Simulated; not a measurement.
The structure in question:

```
Al
1.0
     2.83628    0.00000    0.00000
    -1.41814    2.45629    0.00000
     0.00000    0.00000    9.32215
Al
4
Direct
  0.00000 0.00000 0.00000
  0.33333 0.66667 0.25000
  0.00000 0.00000 0.50000
  0.66667 0.33333 0.75000
```

Q: What crystal do these data define?

A: The element is aluminium. It is primitive hexagonal, space group P6_3/mmc (No. 194). Type of structure: double hexagonal close-packed (α-La type). The cell holds four atoms. The coordination shell of Al holds twelve Al at 2.84 to 2.85 Å. The bonds build a three-dimensional framework.

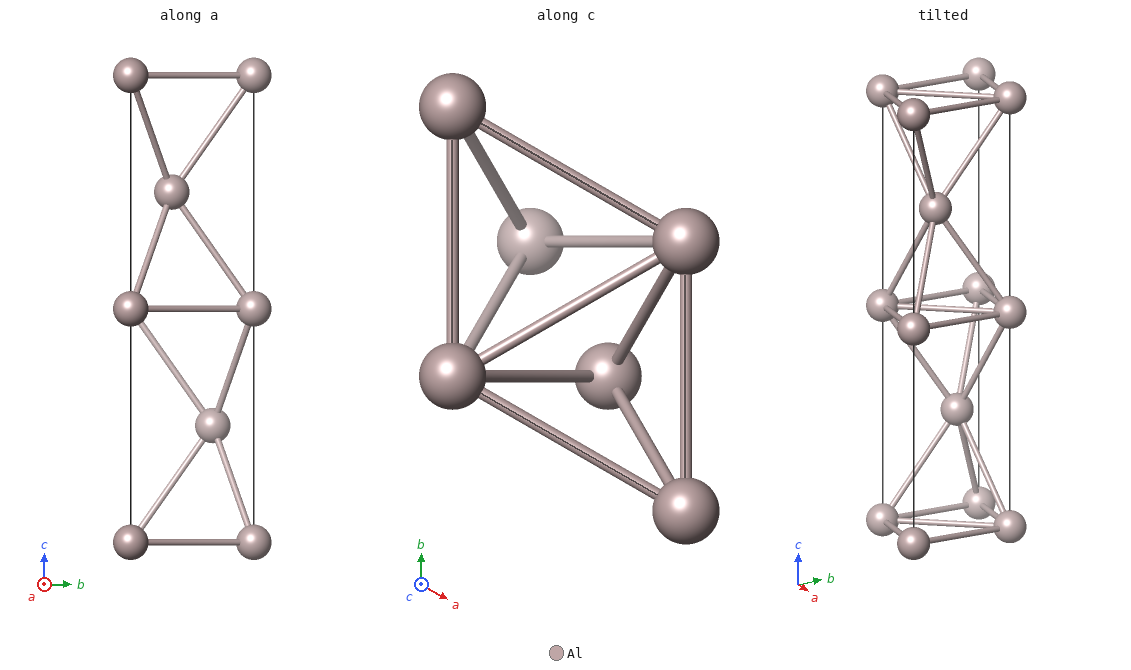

Structure drawing (ball-and-stick), viewed along the a axis, along the c axis and slightly off an axis. Atoms at the boundary of the conventional unit cell (the box) are drawn once for each face, edge or corner they touch.

Starting structure: a structure based on an entry of the Materials Project. A relaxation with DFT PBEsol, scalar-relativistic, plane waves, PAW gave the geometry drawn.

A run of the PBEsol cell relaxation behind this (4 atoms in its input) took 37 s on one thread of Arm Neoverse V1, with a peak memory of 0.42 GiB. The host was shared, so the time is rough. The program was a development build.
